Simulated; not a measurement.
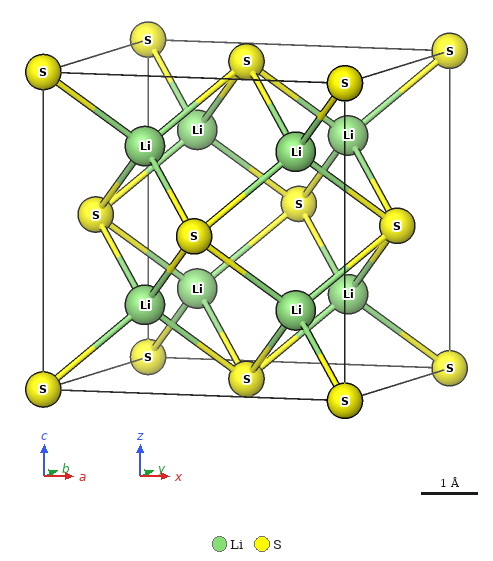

Energy scan for solid Li2S (Fm-3m), in which the cell is strained equally along x and y and separately along z, with the atoms kept at their fractional coordinates. x, y and z are the Cartesian axes of the input. The picture shows the reference cell. The picture is a ball-and-stick view of the conventional cell (4 times the calculation's cell), seen slightly off an axis. Lengths and directions refer to the drawn axes.

Theory: DFT r2SCAN, scalar-relativistic, plane waves, PAW. (plane-wave cutoff 500 eV; k-point mesh 8 × 8 × 8; occupations gaussian; smearing width 0.05 eV; no spin polarisation). Energies (free energies at the smearing named) are counted from the cell as listed in its source, which wasn't relaxed.

```
Li S
1.0
     0.00000    2.85400    2.85400
     2.85400    0.00000    2.85400
     2.85400    2.85400    0.00000
Li S
2 1
Cartesian
  1.4270 1.4270 1.4270
  4.2810 4.2810 4.2810
  0.0000 0.0000 0.0000
```

### Give the energy at each point on a grid with rows −0.030, −0.015, 0.000, 0.015, 0.030 and columns −0.030, −0.015, 0.000, 0.015, 0.030 (strain along x and y; strain along z).

Rows: strain along x and y; columns: strain along z; values in meV/atom.

|  | −0.030 | −0.015 | 0.000 | 0.015 | 0.030 |
| --- | --- | --- | --- | --- | --- |
| −0.030 | 14.3 | 9.8 | 7.5 | 7.2 | 8.9 |
| −0.015 | 5.9 | 2.6 | 1.2 | 1.9 | 4.5 |
| 0.000 | 2.8 | 0.4 | 0.0 | 1.5 | 4.8 |
| 0.015 | 4.4 | 2.9 | 3.3 | 5.5 | 9.4 |
| 0.030 | 10.5 | 9.7 | 10.8 | 13.6 | 18.1 |

In pairs of (strain along x and y; strain along z): the lowest computed point lies at (0.000, 0.000) (0.0 meV/atom), the highest at (0.030, 0.030) (18.1 meV/atom). The valley is tilted: raising the in-plane strain is made harder by raising the strain along z. Over the ranges scanned the energy rises more along the first axis, the in-plane strain. The pressure runs from −3.4 GPa at (0.030, 0.030) to 4.1 GPa at (−0.030, −0.030).

As a map, interpolated between the computed points (dots):

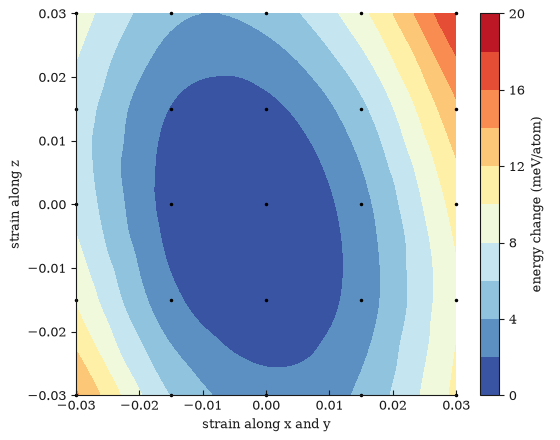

Timing: 25 of the runs behind this (r2SCAN single point; inputs of 3 atoms) needed 2 to 4.3 s of wall time each (median 3.4 s), on one thread of Arm Neoverse V2. Launch command: `dft run input.yaml --threads 1 --pin off --max-ram 2560MiB --backend cpu --events-out ev --progress --plain --runs-dir out`. The hosts were shared with other jobs. The program was a development build.
